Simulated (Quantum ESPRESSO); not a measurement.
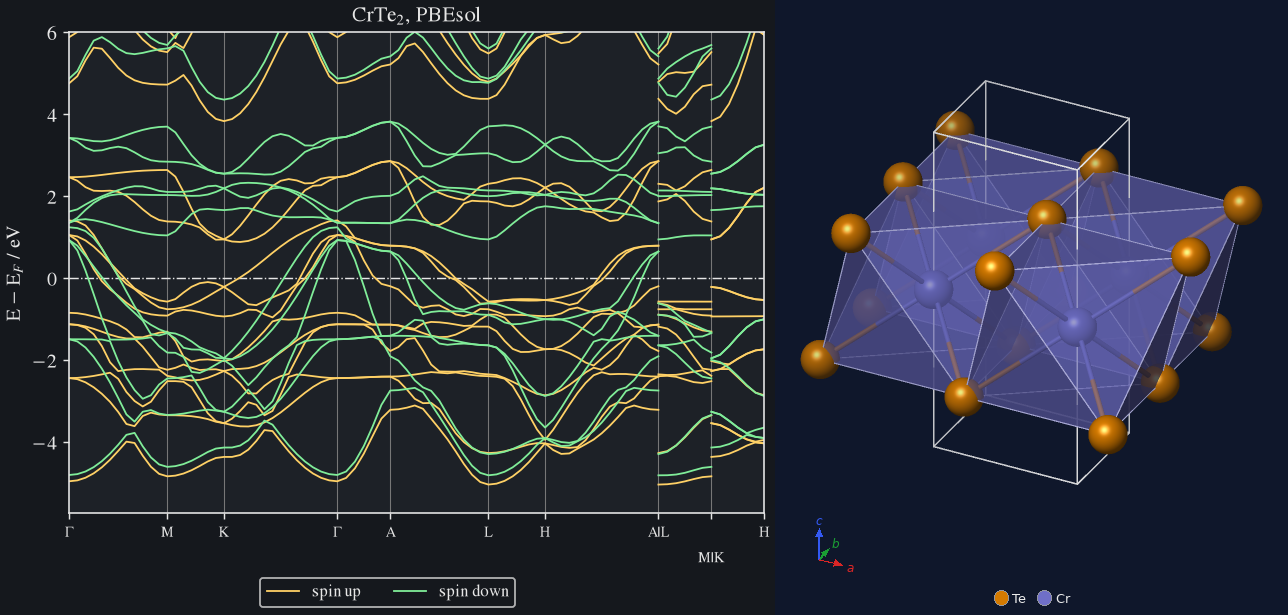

Band structure, beside the structure. Energies are counted from the Fermi level.

System: CdI2-type CrTe2, space group P-3m1, 3 atoms in the cell.

```cif
data_structure
_symmetry_space_group_name_H-M 'P-3m1'
_symmetry_Int_Tables_number 164
_cell_length_a 3.8633
_cell_length_b 3.8633
_cell_length_c 6.1996
_cell_angle_alpha 90.000
_cell_angle_beta 90.000
_cell_angle_gamma 120.000
_cell_volume 80.13
loop_
_atom_site_label
_atom_site_type_symbol
_atom_site_symmetry_multiplicity
_atom_site_Wyckoff_symbol
_atom_site_fract_x
_atom_site_fract_y
_atom_site_fract_z
_atom_site_occupancy
Te1 Te 2 d 0.66667 0.33333 0.74788 1
Cr1 Cr 1 b 0.00000 0.00000 0.50000 1
```

Computed with Quantum ESPRESSO: PBEsol, GBRV 1.5 PBEsol, collinear spin, ferromagnetic start, no spin-orbit coupling, 6×6×4 k mesh, 612 eV cutoff, Fermi-Dirac smearing of 0.05 eV.

### Does this material conduct, going by its bands?

A metal: 3 spin-up and 3 spin-down bands cross the Fermi level along this path.

### Which levels at L lie nearest to the Fermi level?

At L the nearest levels lie 0.57 eV below and 0.95 eV above the Fermi level.

The run ends ferromagnetic, with 2.45 μB a cell. The k mesh is coarse. Spin-orbit coupling is left out, which matters for Te. The magnetic state is the one that this start led to; another may lie lower. The cell is at −3 GPa in this functional. The cell is a database's computed one. Bands are joined in order of energy, so crossings between the computed points show as kinks or gaps.

Timing: the Quantum ESPRESSO run behind this (3 atoms in its input) took 6.4 min of wall time on one thread of Arm Neoverse V2. The host was shared with other jobs, which can slow a run. The version of Quantum ESPRESSO was 7.5.
